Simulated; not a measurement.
# Run report: HfN, single-point calculation

The run: single-point calculation of HfN (2 atoms in the cell). Method and program: DFT PBEsol, scalar-relativistic, plane waves, PAW, no spin polarisation.

The structure derives from a Materials Project entry. It belongs to a series of runs on one base structure; here: strain +0.0400 x Voigt [1, 0, 0, 0, 0, 0], atoms carried along.

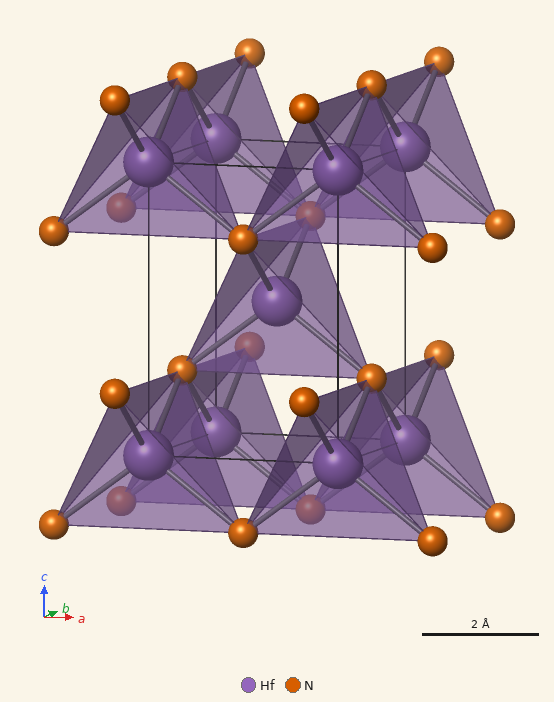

**Figure 1.** The structure as given in the input (polyhedral view of the cell 2 times as large as that of the calculation, set on its symmetry axes, seen slightly off an axis; polyhedra are completed across the faces of the cell). An atom can appear more than once, as a periodic image.

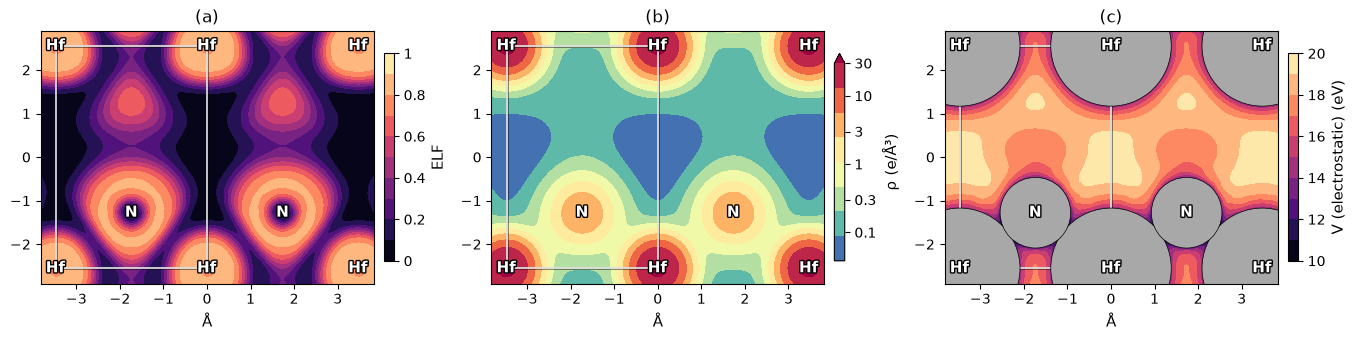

**Figure 2.** (a) ELF; (b) valence pseudo-density; (c) electrostatic potential energy of an electron on the (100) plane of the conventional cell. Grey discs, where drawn, cover atomic cores. Hf–N (2.15 Å): ρ is about 0.7 e/Å³ halfway; the ELF peaks at about 0.80 in the valence shell of N, 0.6 Å from its nucleus, and drops to about 0.20 between the two atoms (a polar contact without a shared pair, in a metal). Away from the nuclei the density in this plane falls to 0.04 e/Å³ at its lowest.  The strong features right at Hf lie inside the PAW spheres (semicore, d or f shells) and say nothing about bonding. Outside the cores the potential energy rises away from the atoms and is highest about 2.1 Å from the nearest atoms; outside the discs it spans about 9 eV, and its zero is arbitrary. The plotted fields are those of the smooth pseudo-waves, so they aren't physical inside the PAW spheres.

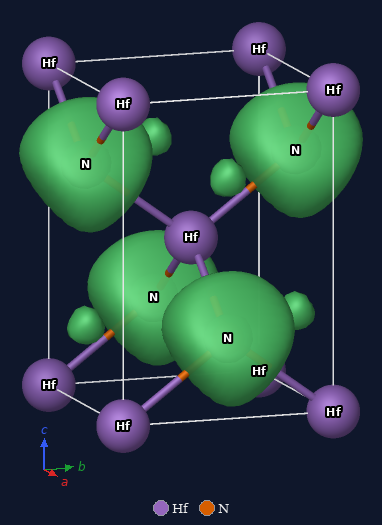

**Figure 3.** Isosurface of the electron localisation function at 0.6 (green), seen slightly off an axis. Only the valence region is drawn (cores and ρ < 0.01 e/Å³ removed). Sticks mark near contacts. The outline is the cell set on symmetry axes. Along the contacts the grid gives the following. Hf–N (2.15 Å): the ELF peaks at about 0.80 in the valence shell of N, 0.6 Å from its nucleus, and drops to about 0.20 between the two atoms (a polar contact without a shared pair, in a metal).

The input that produced these results follows, with the program's output.

Input file
```yaml
crystal:
  lattice:
    - [0.0, 2.454822, 2.454822]
    - [2.55301488, 0.0, 2.454822]
    - [2.55301488, 2.454822, 0.0]
  atoms:
    - { symbol: Hf, position: [0.0, 0.0, 0.0] }
    - { symbol: "N", position: [0.75, 0.75, 0.75] }
basis:
  ecutwfc: 420
kpoints:
  mp_grid: { grid: [16, 16, 16] }
hamiltonian:
  xc: pbesol
scf:
  occupations: { method: gaussian, width: 0.15 }
output:
  forces: true
  stress: true
  eigenvalues: true
  write_density: true
  write_potential: true
  elf: true
  volumetric_format: npy
```

Launched with:
```bash
dft run input.yaml --threads 1 --pin off --max-ram 2560MiB --backend cpu --events-out ev --progress --plain --runs-dir out
```

The program's output
```
Engine: dft, x86_64-unknown-linux-gnu
Pseudopotentials: kind: paw
Pseudopotential: Hf, paw, valence charge 26, recommended cutoff 420 eV (normal), Hf.paw
Pseudopotential: N, paw, valence charge 5, recommended cutoff 420 eV (normal), N.paw
Functional definition: PBEsol
  exchange = pbesol_x
  correlation = pbesol_c
Crystal: 2 atoms, lattice volume = 30.770 Å³
Basis set: ecut = 420 eV, 601 PW (Γ), exchange–correlation on 48×48×48 points (8 copies of the dense FFT grid, shifted against one another)
Bands: 20, of which v1, the nominal top of the filled ones, is band 16 counted from 1 (15 counted from 0)
Symmetry: 8 space group operations
Space group: I-4m2 (ITA 119), of the structure as read, at distance tolerance 3.1e-5 Å
k-points: 349 of 4096 (time reversal used)
Non-local potential: Hf, projectors of the file, l = 0: 3, l = 1: 2, l = 2: 2, l = 3: 3
Non-local potential: N, projectors of the file, l = 0: 2, l = 1: 2, l = 2: 1
PAW form: soft (Blöchl's): semilocal exchange-correlation on the pseudo side does not see the compensation charge
PAW frozen core: Hf, regenerated for the run's functional, and the local potential with it (the file was generated under x = pbe(κ = 0.804, μ = 0.2195149727645171), c = pbe(β = 0.06672455060314922))
PAW frozen core: N, regenerated for the run's functional, and the local potential with it (the file was generated under x = pbe(κ = 0.804, μ = 0.2195149727645171), c = pbe(β = 0.06672455060314922))
PAW one-centre angular grid: Hf, 590 points (default); XC on 64 Gauss nodes
PAW one-centre angular grid: N, 110 points (default); XC on 64 Gauss nodes
Initial density: superposition of atomic densities (neutral atoms: chi_scale 0, normalization atom), corrected by the library's trained network
Initial wavefunctions: pseudopotential atomic-orbital guess
Functional: x = pbesol(κ = 0.804, μ = 0.12345679012345678), c = pbesol(β = 0.046)
SCF iter   1: F=—  HF=-15979.511247 eV  |F-HF|=—  |Δ(HF+E_count)|=         —  Δρ=1.83e-2  dr2=1.15e-1  ethr=1.77e-3  ⟨swp⟩=4.2  Hψ=26761  notcnv=0
preconditioner: auto → Kerker (q_TF=auto, 2.732 Å⁻¹)  [metal: Δε(μ)=0.010 eV  Ē_g=18.146 eV  σ=0.150 eV  W_gap=0.04  n_scr=14 (ndim 8)  ℏωp=36.0 eV  f_vac=0.008  D(μ)=0.69/eV (n_scr^D=0)]
SCF iter   2: F=—  HF=-15979.485151 eV  |F-HF|=—  |Δ(HF+E_count)|=   2.61e-2  Δρ=3.36e-3  dr2=3.26e-3  ethr=3.72e-4  ⟨swp⟩=1.7  Hψ=10297  notcnv=0  defer=53
SCF iter   3: F=—  HF=-15979.484949 eV  |F-HF|=—  |Δ(HF+E_count)|=   2.02e-4  Δρ=1.72e-3  dr2=5.12e-4  ethr=1.05e-5  ⟨swp⟩=2.4  Hψ=9796  notcnv=0  defer=53
SCF iter   4: F=—  HF=-15979.485083 eV  |F-HF|=—  |Δ(HF+E_count)|=   1.34e-4  Δρ=5.98e-4  dr2=9.42e-5  ethr=1.65e-6  ⟨swp⟩=2.0  Hψ=12229  notcnv=0  defer=53
SCF iter   5: F=—  HF=-15979.484982 eV  |F-HF|=—  |Δ(HF+E_count)|=   1.02e-4  Δρ=2.08e-4  dr2=1.58e-5  ethr=3.04e-7  ⟨swp⟩=2.1  Hψ=12111  notcnv=0  defer=53
SCF iter   6: F=—  HF=-15979.484982 eV  |F-HF|=—  |Δ(HF+E_count)|=   4.69e-7  Δρ=9.41e-5  dr2=2.80e-6  ethr=5.09e-8  ⟨swp⟩=2.3  Hψ=11374  notcnv=0  defer=53
SCF iter   7: F=—  HF=-15979.484982 eV  |F-HF|=—  |Δ(HF+E_count)|=   4.89e-7  Δρ=2.55e-5  dr2=1.85e-7  ethr=9.04e-9  ⟨swp⟩=2.0  Hψ=10882  notcnv=0  defer=53
SCF iter   8: F=-15979.484982 eV  HF=-15979.484982 eV  |F-HF|=1.00e-8  |Δ(HF+E_count)|=   4.74e-8  Δρ=4.84e-6  dr2=9.71e-9  ethr=3.23e-10  ⟨swp⟩=8.5  Hψ=43908  notcnv=0
SCF 1 converged in 8 iterations: F = -15979.484982 eV  dr2 = 9.71e-9
  greatest PAW one-centre occupation: 0.998 electrons in one spin orbital (limit 2), on the Hf atom at site 0 (counted from 0), in its partial waves of l = 3
SCF converged after 8 iterations
Free energy (F): -15979.484982 eV
Harris-Foulkes:  -15979.484982 eV  (|F-HF|=1.00e-8)
Internal energy: -15979.477142 eV  (E = F + TS)
E sigma→0 (E₀):  -15979.481062 eV
Entropy (-TS):   -0.007839 eV (-3.920 meV/atom)
Fermi energy:    16.926583 eV
--- Per-component energies (eV) ---
  E_band       = -24.505317
  E_kinetic    = 550.051005
  E_local      = -5754.507270  (includes V_loc(G=0)·N_el)
  E_nonlocal   = -1192.703153
  E_hartree    = 2655.484937
  E_xc         = -355.966860
  E_vxc        = -340.380489  (∫ρ·V_xc dr)
  E_paw        = -6928.949303  (= ΣΔE_a)
  E_vpaw       = 1402.067962  (= ΣTr[D̂ρ^β])
  E_aug_tail   = 0.000091  (compensation charges beyond the density's cutoff)
  E_ewald      = -4954.165779
  E_core_change = 1.279190  (= ΣΔE_core)
  E_smearing   = -0.007839  (= −TS)
  E_closure    = -0.000000  (closes the sum)
  Σ components = -15979.484982   (vs F -15979.484982, Δ=0.00e0)
--- Forces (eV/Å), atoms counted from 1 ---
  atom   1  Hf     0.00000000     0.00000000    -0.00000000
  atom   2  N      0.00000000     0.00000000     0.00000000
  max |Σ_I F_I| component: 0.00e0 eV/Å
--- Stress (GPa, compression-positive) ---
      -15.809239       0.000000       0.000000
        0.000000      -9.559534       0.000000
        0.000000       0.000000      -9.559534
  P = ⅓ Tr σ = -11.6428 GPa (-116.428 kbar)
--- Band table (eV; the first three rows and the last of 349) ---
  k-point 0: bands = ["-45.6893", "-14.2597", "-14.2597", "-14.2538", "0.8902", "4.3520", "4.3520", "4.3524", "4.4129", "4.4154", "4.4154", "4.4977", "11.5813", "11.6910", "11.6910", "16.1293", "18.7888", "19.2542", "22.8370", "23.4385"]
  k-point 1: bands = ["-45.6887", "-14.2745", "-14.2614", "-14.2575", "0.9331", "4.3520", "4.3528", "4.3534", "4.4119", "4.4139", "4.4151", "4.4992", "11.5355", "11.6664", "11.7203", "16.3439", "18.7353", "19.1803", "22.8615", "23.4002"]
  k-point 2: bands = ["-45.6868", "-14.3199", "-14.2663", "-14.2647", "1.0539", "4.3525", "4.3551", "4.3559", "4.4083", "4.4099", "4.4149", "4.5031", "11.3322", "11.7213", "11.8020", "16.8989", "18.6214", "19.0096", "22.7586", "23.4333"]
  k-point 348: bands = ["-45.6657", "-14.5927", "-14.4941", "-14.3834", "2.2839", "4.3621", "4.3691", "4.3844", "4.3862", "4.3864", "4.4012", "4.4666", "11.4300", "11.8847", "13.2765", "15.7551", "18.3063", "20.5661", "21.6310", "22.9646"]
```

Key numbers

| quantity | value |
| --- | --- |
| outcome | converged |
| space group (tolerance 0.01 Å) | I-4m2 (119) |
| electrons treated | 31 |
| free energy | −15979.4850 eV |
| Fermi energy | 16.927 eV |
| gap on the k-point mesh | none (metallic) |
| pressure | −11.64 GPa |
| largest force (length of the vector) | under 0.001 eV/Å |
| hardware | 1 thread of Intel Xeon @ 2.70GHz, 189 GiB of memory available, shared host |
| wall time | 23 s |
| peak memory | 0.51 GiB |

Remarks

Spin–orbit coupling is left out, which matters for Hf. The cell holds an odd number of electrons but the run has no spin polarisation. The cell is under a tension of 11.6 GPa at this level, so it is not at its volume of zero pressure.
